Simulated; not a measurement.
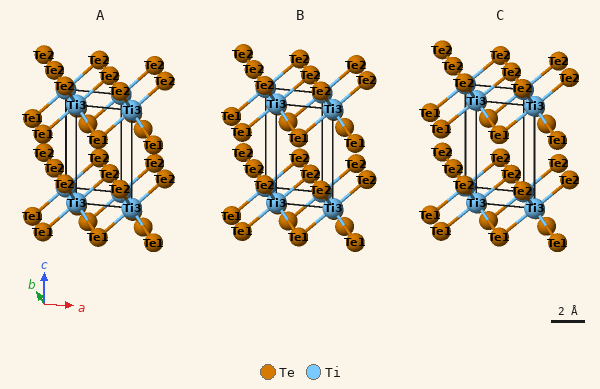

3 geometries from one relaxation of solid TiTe2 (set up in P-3m1), in shuffled order. Style: ball-and-stick. Shown: the cell of the calculation, slightly off an axis.

The run lets cell and atoms move.

Computed with Kohn-Sham DFT of a periodic cell, PBEsol with D4, built-in PAW. Set-up: plane-wave cutoff 420 eV; k-point mesh 8 × 8 × 4; occupations fermi-dirac; smearing width 0.05 eV; no spin polarisation; cell and atoms relaxed; force threshold 0.01 eV/Å; at most 40 steps.

Put them in the order of the run, from the start to the converged end.

Answer. C, A, B. They are steps 0, 1, 6, at +25.5 meV per atom, +13.0 meV per atom relative to the last. The energy falls by 25.5 meV per atom in 4 accepted moves (6 points after the start). The largest force component goes from 0.13 to 0.00053 eV/Å. Pressure: −3.64 GPa at the start and 0.00 GPa at the end. The line search rejected the trial step at point 4 of the run, counted from 0. The SCF was repeated once at an unchanged geometry on a basis and grid sized afresh for the cell, which shifted the energy by 0.4 meV per atom at most. The largest moves relative to the cell, 0.064 Å, are those of Te1 and Te2. Te1 goes along −c. Ti stays in place. The volume changes by −8.5 %, with a = b 3.777 → 3.671 Å (−2.8 %), c 6.498 → 6.296 Å (−3.1 %). Among the contacts that change: Te1–Ti3 2.770 → 2.728 Å. The space group stays P-3m1 (No. 164). Cost: 12 s on 2 threads of Intel(R) Xeon(R) 6975P-C (Granite Rapids), with other jobs on the host, peak memory 0.47 GiB.
